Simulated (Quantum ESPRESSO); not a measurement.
# Run report: Sn, projected density-of-states run (part 1 of 2)

- system: Sn (P-1, 1 atom in the cell)
- method: Kohn-Sham DFT of a periodic cell, PBE, unnamed-code NC SR PBE, no spin polarisation (Quantum ESPRESSO 7.5)

The structure derives from a Materials Project entry.

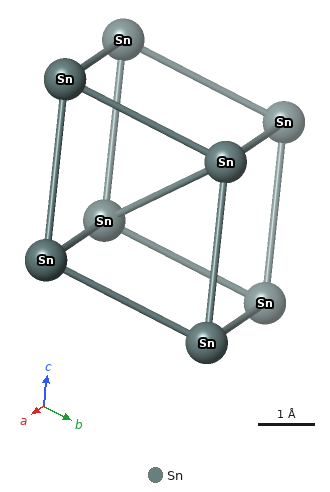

*The structure (ball-and-stick view of the cell of the calculation, seen slightly off an axis). An atom can appear more than once, as a periodic image.*

Summary

- outcome: converged
- space group (tolerance 0.01 Å): P-1 (2)
- electrons treated: 14
- free energy: −2207.8777 eV
- Fermi energy: 10.993 eV
- gap on the k-point mesh: none (metallic)
- pressure: 0.65 GPa
- largest force (length of the vector): under 0.001 eV/Å
- hardware: 1 thread of Intel Xeon (Granite Rapids), 16 GiB of memory available, shared host
- wall time: 16 min
- peak memory: 0.64 GiB

Notes

Settings noted for this run: diago_david_ndim set to 4; diagonalization set to cg. Notes on the run: eigenvalues not converged.

Input file
```
&CONTROL
  calculation = 'scf'
  prefix = 'pwscf'
  outdir = './tmp'
  pseudo_dir = './pseudo'
  tprnfor = .true.
  tstress = .true.
  disk_io = 'low'
/
&SYSTEM
  ibrav = 0
  nat = 1
  ntyp = 1
  ecutwfc = 72
  nbnd = 13
  occupations = 'smearing'
  smearing = 'fd'
  degauss = 0.00367493
/
&ELECTRONS
  conv_thr = 2d-10
  electron_maxstep = 120
  mixing_beta = 0.5
  diago_david_ndim = 4
  diagonalization = 'cg'
/
ATOMIC_SPECIES
Sn   118.7100 Sn.upf
CELL_PARAMETERS angstrom
  -1.8911382700    1.8977927600    1.8732002100
   1.8971113000   -1.9215372200    1.9029177100
   1.8832449900    1.9136439400   -1.8969446700
ATOMIC_POSITIONS crystal
Sn     0.0000000000    0.0000000000    0.0000000000
K_POINTS automatic
10 10 10 0 0 0
```

File nscf.in
```
&CONTROL
  calculation = 'nscf'
  prefix = 'pwscf'
  outdir = './tmp'
  pseudo_dir = './pseudo'
  disk_io = 'low'
/
&SYSTEM
  ibrav = 0
  nat = 1
  ntyp = 1
  ecutwfc = 72
  nbnd = 13
  occupations = 'tetrahedra_opt'
/
&ELECTRONS
  conv_thr = 1d-08
  electron_maxstep = 120
  mixing_beta = 0.5
  diago_david_ndim = 4
  diagonalization = 'cg'
/
ATOMIC_SPECIES
Sn   118.7100 Sn.upf
CELL_PARAMETERS angstrom
  -1.8911382700    1.8977927600    1.8732002100
   1.8971113000   -1.9215372200    1.9029177100
   1.8832449900    1.9136439400   -1.8969446700
ATOMIC_POSITIONS crystal
Sn     0.0000000000    0.0000000000    0.0000000000
K_POINTS automatic
15 15 15 0 0 0
```

File projwfc.in
```
&PROJWFC
  prefix = 'pwscf'
  outdir = './tmp'
  filpdos = 'p'
  Emin = -4
  Emax = 21
  DeltaE = 0.05
/
```

Command:
```bash
OMP_NUM_THREADS=1 pw.x -in pw.in > pw.out
OMP_NUM_THREADS=1 pw.x -in nscf.in > nscf.out
OMP_NUM_THREADS=1 projwfc.x -in projwfc.in > projwfc.out
```

Log
```
This program is part of the open-source Quantum ESPRESSO suite
     for quantum simulation of materials; please cite
         "P. Giannozzi et al., J. Phys.:Condens. Matter 21 395502 (2009);
         "P. Giannozzi et al., J. Phys.:Condens. Matter 29 465901 (2017);
         "P. Giannozzi et al., J. Chem. Phys. 152 154105 (2020);
          URL
     in publications or presentations arising from this work. More details at

     Message from routine setup:
     using ibrav=0 with symmetry is DISCOURAGED, use correct ibrav instead

     G-vector sticks info
     --------------------
     sticks:   dense  smooth     PW     G-vecs:    dense   smooth      PW
     Sum         829     829    283                15133    15133    3079

     Using Slab Decomposition

     bravais-lattice index     =            0
     lattice parameter (alat)  =       6.1777  a.u.
     unit-cell volume          =     183.5750 (a.u.)^3
     number of atoms/cell      =            1
     number of atomic types    =            1
     number of electrons       =        14.00
     number of Kohn-Sham states=           13
     kinetic-energy cutoff     =      72.0000  Ry
     charge density cutoff     =     288.0000  Ry
     scf convergence threshold =      2.0E-10
     mixing beta               =       0.5000
     number of iterations used =            8  plain     mixing
     Exchange-correlation= PBE
                           (   1   4   3   4   0   0   0)

     celldm(1)=   6.177671  celldm(2)=   0.000000  celldm(3)=   0.000000
     celldm(4)=   0.000000  celldm(5)=   0.000000  celldm(6)=   0.000000

     crystal axes: (cart. coord. in units of alat)
               a(1) = (  -0.578492   0.580528   0.573005 )
               a(2) = (   0.580319  -0.587791   0.582095 )
               a(3) = (   0.576078   0.585376  -0.580268 )

     reciprocal axes: (cart. coord. in units 2 pi/alat)
               b(1) = (  0.000426  0.863131  0.871152 )
               b(2) = (  0.863404  0.007173  0.864405 )
               b(3) = (  0.866543  0.859523  0.004034 )

     PseudoPot. # 1 for Sn read from file:
     Sn.upf
     Pseudo is Norm-conserving + core correction, Zval = 14.0
    unnamed make-channels, of a published file: Generated using ONCVPSP code by D. R.
     Using radial grid of 1640 points, 10 beta functions with:
                l(1) =   0
                l(2) =   0
                l(3) =   0
                l(4) =   1
                l(5) =   1
                l(6) =   1
                l(7) =   2
                l(8) =   2
                l(9) =   3
               l(10) =   3

     atomic species   valence    mass     pseudopotential
     Sn               14.00   118.71000     Sn( 1.00)

      2 Sym. Ops., with inversion, found

   Cartesian axes

     site n.     atom                  positions (alat units)
         1        Sn     tau(   1) = (   0.0000000   0.0000000   0.0000000  )

     number of k points=   504  Fermi-Dirac smearing, width (Ry)=  0.0037

     Number of k-points >= 100: set verbosity='high' to print them.

     Dense  grid:    15133 G-vectors     FFT dimensions: (  36,  36,  36)

     Initial potential from superposition of free atoms

     starting charge      13.9985, renormalised to      14.0000
     Starting wfcs are    9 randomized atomic wfcs +    4 random wfcs

     Self-consistent Calculation

     iteration #  1     ecut=    72.00 Ry     beta= 0.50
     CG style diagonalization
     c_bands:  1 eigenvalues not converged
     c_bands:  1 eigenvalues not converged
     c_bands:  1 eigenvalues not converged
     c_bands:  1 eigenvalues not converged
     c_bands:  1 eigenvalues not converged
     c_bands:  1 eigenvalues not converged
     c_bands:  1 eigenvalues not converged
     c_bands:  1 eigenvalues not converged
     c_bands:  1 eigenvalues not converged
     c_bands:  1 eigenvalues not converged
     c_bands:  1 eigenvalues not converged
     c_bands:  1 eigenvalues not converged
     c_bands:  1 eigenvalues not converged
     c_bands:  1 eigenvalues not converged
     c_bands:  1 eigenvalues not converged
     c_bands:  1 eigenvalues not converged
     c_bands:  1 eigenvalues not converged
     c_bands:  1 eigenvalues not converged
     c_bands:  1 eigenvalues not converged
     c_bands:  1 eigenvalues not converged
     c_bands:  1 eigenvalues not converged
     c_bands:  1 eigenvalues not converged
     c_bands:  1 eigenvalues not converged
     c_bands:  1 eigenvalues not converged
     c_bands:  1 eigenvalues not converged
     c_bands:  1 eigenvalues not converged
     c_bands:  1 eigenvalues not converged
     c_bands:  1 eigenvalues not converged
     c_bands:  1 eigenvalues not converged
     c_bands:  1 eigenvalues not converged
     c_bands:  1 eigenvalues not converged
     ethr =  1.00E-02,  avg # of iterations =  6.4

     Threshold (ethr) on eigenvalues was too large:
     Diagonalizing with lowered threshold

     CG style diagonalization
     c_bands:  4 eigenvalues not converged
     c_bands:  1 eigenvalues not converged
     c_bands:  5 eigenvalues not converged
     c_bands:  4 eigenvalues not converged
     c_bands:  2 eigenvalues not converged
     c_bands:  1 eigenvalues not converged
     c_bands:  4 eigenvalues not converged
     c_bands:  3 eigenvalues not converged
     c_bands:  5 eigenvalues not converged
     c_bands:  1 eigenvalues not converged
     c_bands:  1 eigenvalues not converged
     c_bands:  3 eigenvalues not converged
     c_bands:  1 eigenvalues not converged
     c_bands:  3 eigenvalues not converged
     c_bands:  2 eigenvalues not converged
     c_bands:  1 eigenvalues not converged
     c_bands:  1 eigenvalues not converged
     c_bands:  5 eigenvalues not converged
     c_bands:  5 eigenvalues not converged
     c_bands:  5 eigenvalues not converged
     c_bands:  5 eigenvalues not converged
     c_bands:  4 eigenvalues not converged
     c_bands:  4 eigenvalues not converged
     c_bands:  5 eigenvalues not converged
     c_bands:  4 eigenvalues not converged
     c_bands:  1 eigenvalues not converged
     c_bands:  1 eigenvalues not converged
     c_bands:  3 eigenvalues not converged
     c_bands:  1 eigenvalues not converged
     c_bands:  3 eigenvalues not converged
     c_bands:  1 eigenvalues not converged
     c_bands:  1 eigenvalues not converged
     c_bands:  1 eigenvalues not converged
     c_bands:  5 eigenvalues not converged
     c_bands:  1 eigenvalues not converged
     c_bands:  5 eigenvalues not converged
     c_bands:  2 eigenvalues not converged
     c_bands:  5 eigenvalues not converged
     c_bands:  2 eigenvalues not converged
     c_bands:  5 eigenvalues not converged
     c_bands:  1 eigenvalues not converged
     c_bands:  2 eigenvalues not converged
     c_bands:  1 eigenvalues not converged
     c_bands:  1 eigenvalues not converged
     c_bands:  5 eigenvalues not converged
     c_bands:  4 eigenvalues not converged
     c_bands:  5 eigenvalues not converged
     c_bands:  5 eigenvalues not converged
     c_bands:  5 eigenvalues not converged
     c_bands:  5 eigenvalues not converged
     c_bands:  4 eigenvalues not converged
     c_bands:  5 eigenvalues not converged
     c_bands:  4 eigenvalues not converged
     c_bands:  5 eigenvalues not converged
     c_bands:  5 eigenvalues not converged
     c_bands:  1 eigenvalues not converged
     c_bands:  1 eigenvalues not converged
     c_bands:  5 eigenvalues not converged
     c_bands:  5 eigenvalues not converged
     c_bands:  5 eigenvalues not converged
     c_bands:  1 eigenvalues not converged
     c_bands:  5 eigenvalues not converged
     c_bands:  1 eigenvalues not converged
     c_bands:  5 eigenvalues not converged
     c_bands:  4 eigenvalues not converged
     c_bands:  5 eigenvalues not converged
     c_bands:  1 eigenvalues not converged
     c_bands:  1 eigenvalues not converged
     c_bands:  1 eigenvalues not converged
     c_bands:  1 eigenvalues not converged
     c_bands:  1 eigenvalues not converged
     c_bands:  1 eigenvalues not converged
     c_bands:  5 eigenvalues not converged
     c_bands:  5 eigenvalues not converged
     c_bands:  1 eigenvalues not converged
     c_bands:  4 eigenvalues not converged
     c_bands:  1 eigenvalues not converged
     c_bands:  1 eigenvalues not converged
     c_bands:  5 eigenvalues not converged
     c_bands:  4 eigenvalues not converged
     c_bands:  5 eigenvalues not converged
     c_bands:  5 eigenvalues not converged
     c_bands:  4 eigenvalues not converged
     c_bands:  4 eigenvalues not converged
     c_bands:  1 eigenvalues not converged
     c_bands:  1 eigenvalues not converged
     c_bands:  5 eigenvalues not converged
     c_bands:  1 eigenvalues not converged
     c_bands:  4 eigenvalues not converged
     c_bands:  1 eigenvalues not converged
     c_bands:  5 eigenvalues not converged
     c_bands:  1 eigenvalues not converged
     c_bands:  1 eigenvalues not converged
     c_bands:  3 eigenvalues not converged
     c_bands:  2 eigenvalues not converged
     c_bands:  1 eigenvalues not converged
     c_bands:  2 eigenvalues not converged
     c_bands:  5 eigenvalues not converged
     c_bands:  4 eigenvalues not converged
     c_bands:  1 eigenvalues not converged
     c_bands:  1 eigenvalues not converged
     c_bands:  1 eigenvalues not converged
     c_bands:  2 eigenvalues not converged
     c_bands:  1 eigenvalues not converged
     c_bands:  3 eigenvalues not converged
     c_bands:  5 eigenvalues not converged
     c_bands:  2 eigenvalues not converged
     c_bands:  5 eigenvalues not converged
     c_bands:  5 eigenvalues not converged
     c_bands:  1 eigenvalues not converged
     c_bands:  3 eigenvalues not converged
     c_bands:  1 eigenvalues not converged
     c_bands:  4 eigenvalues not converged
     c_bands:  5 eigenvalues not converged
     c_bands:  4 eigenvalues not converged
     c_bands:  4 eigenvalues not converged
     c_bands:  2 eigenvalues not converged
     c_bands:  2 eigenvalues not converged
     c_bands:  5 eigenvalues not converged
     c_bands:  5 eigenvalues not converged
     c_bands:  4 eigenvalues not converged
     c_bands:  5 eigenvalues not converged
     c_bands:  1 eigenvalues not converged
     c_bands:  1 eigenvalues not converged
     c_bands:  4 eigenvalues not converged
     c_bands:  5 eigenvalues not converged
     c_bands:  3 eigenvalues not converged
     c_bands:  1 eigenvalues not converged
     c_bands:  5 eigenvalues not converged
     c_bands:  3 eigenvalues not converged
     c_bands:  3 eigenvalues not converged
     c_bands:  1 eigenvalues not converged
     c_bands:  5 eigenvalues not converged
     c_bands:  1 eigenvalues not converged
     c_bands:  1 eigenvalues not converged
     c_bands:  3 eigenvalues not converged
     c_bands:  2 eigenvalues not converged
     c_bands:  4 eigenvalues not converged
     c_bands:  3 eigenvalues not converged
     c_bands:  3 eigenvalues not converged
     c_bands:  1 eigenvalues not converged
     c_bands:  1 eigenvalues not converged
     c_bands:  2 eigenvalues not converged
     c_bands:  1 eigenvalues not converged
     c_bands:  1 eigenvalues not converged
     c_bands:  4 eigenvalues not converged
     c_bands:  5 eigenvalues not converged
     c_bands:  5 eigenvalues not converged
     c_bands:  5 eigenvalues not converged
     c_bands:  4 eigenvalues not converged
     c_bands:  5 eigenvalues not converged
     c_bands:  1 eigenvalues not converged
     c_bands:  5 eigenvalues not converged
     c_bands:  5 eigenvalues not converged
     c_bands:  5 eigenvalues not converged
     c_bands:  4 eigenvalues not converged
     c_bands:  5 eigenvalues not converged
     c_bands:  5 eigenvalues not converged
     c_bands:  1 eigenvalues not converged
     c_bands:  4 eigenvalues not converged
     c_bands:  1 eigenvalues not converged
     c_bands:  5 eigenvalues not converged
     c_bands:  1 eigenvalues not converged
     c_bands:  4 eigenvalues not converged
     c_bands:  1 eigenvalues not converged
     c_bands:  5 eigenvalues not converged
     c_bands:  3 eigenvalues not converged
     c_bands:  5 eigenvalues not converged
     c_bands:  5 eigenvalues not converged
     c_bands:  5 eigenvalues not converged
     c_bands:  1 eigenvalues not converged
     c_bands:  3 eigenvalues not converged
     c_bands:  5 eigenvalues not converged
     c_bands:  5 eigenvalues not converged
     c_bands:  5 eigenvalues not converged
     c_bands:  3 eigenvalues not converged
     c_bands:  4 eigenvalues not converged
     c_bands:  3 eigenvalues not converged
     c_bands:  1 eigenvalues not converged
     c_bands:  4 eigenvalues not converged
     c_bands:  4 eigenvalues not converged
     c_bands:  5 eigenvalues not converged
     c_bands:  5 eigenvalues not converged
     c_bands:  4 eigenvalues not converged
     c_bands:  4 eigenvalues not converged
     c_bands:  4 eigenvalues not converged
     c_bands:  4 eigenvalues not converged
     c_bands:  1 eigenvalues not converged
     c_bands:  3 eigenvalues not converged
     c_bands:  4 eigenvalues not converged
     c_bands:  4 eigenvalues not converged
     c_bands:  3 eigenvalues not converged
     c_bands:  3 eigenvalues not converged
     c_bands:  4 eigenvalues not converged
     c_bands:  1 eigenvalues not converged
     c_bands:  5 eigenvalues not converged
     c_bands:  5 eigenvalues not converged
     c_bands:  5 eigenvalues not converged
     c_bands:  5 eigenvalues not converged
     c_bands:  5 eigenvalues not converged
     c_bands:  1 eigenvalues not converged
     c_bands:  1 eigenvalues not converged
     c_bands:  1 eigenvalues not converged
     c_bands:  5 eigenvalues not converged
     c_bands:  5 eigenvalues not converged
     c_bands:  5 eigenvalues not converged
     c_bands:  4 eigenvalues not converged
     c_bands:  1 eigenvalues not converged
     c_bands:  4 eigenvalues not converged
     c_bands:  3 eigenvalues not converged
     c_bands:  1 eigenvalues not converged
     c_bands:  5 eigenvalues not converged
     c_bands:  3 eigenvalues not converged
     c_bands:  4 eigenvalues not converged
     c_bands:  5 eigenvalues not converged
     c_bands:  5 eigenvalues not converged
     c_bands:  5 eigenvalues not converged
     c_bands:  5 eigenvalues not converged
     c_bands:  5 eigenvalues not converged
     c_bands:  4 eigenvalues not converged
     c_bands:  5 eigenvalues not converged
     c_bands:  3 eigenvalues not converged
     c_bands:  4 eigenvalues not converged
     c_bands:  2 eigenvalues not converged
     c_bands:  5 eigenvalues not converged
     c_bands:  5 eigenvalues not converged
     c_bands:  4 eigenvalues not converged
     c_bands:  5 eigenvalues not converged
     c_bands:  5 eigenvalues not converged
     c_bands:  5 eigenvalues not converged
     c_bands:  5 eigenvalues not converged
     c_bands:  4 eigenvalues not converged
     c_bands:  2 eigenvalues not converged
     c_bands:  1 eigenvalues not converged
     c_bands:  3 eigenvalues not converged
     c_bands:  4 eigenvalues not converged
     c_bands:  1 eigenvalues not converged
     c_bands:  5 eigenvalues not converged
     c_bands:  5 eigenvalues not converged
     c_bands:  5 eigenvalues not converged
     c_bands:  4 eigenvalues not converged
     c_bands:  3 eigenvalues not converged
     c_bands:  5 eigenvalues not converged
     c_bands:  5 eigenvalues not converged
     c_bands:  5 eigenvalues not converged
     c_bands:  3 eigenvalues not converged
     c_bands:  4 eigenvalues not converged
     c_bands:  2 eigenvalues not converged
     c_bands:  5 eigenvalues not converged
     c_bands:  3 eigenvalues not converged
     c_bands:  4 eigenvalues not converged
     c_bands:  5 eigenvalues not converged
     c_bands:  4 eigenvalues not converged
     c_bands:  5 eigenvalues not converged
     c_bands:  5 eigenvalues not converged
     c_bands:  3 eigenvalues not converged
     c_bands:  5 eigenvalues not converged
     c_bands:  4 eigenvalues not converged
     c_bands:  4 eigenvalues not converged
```
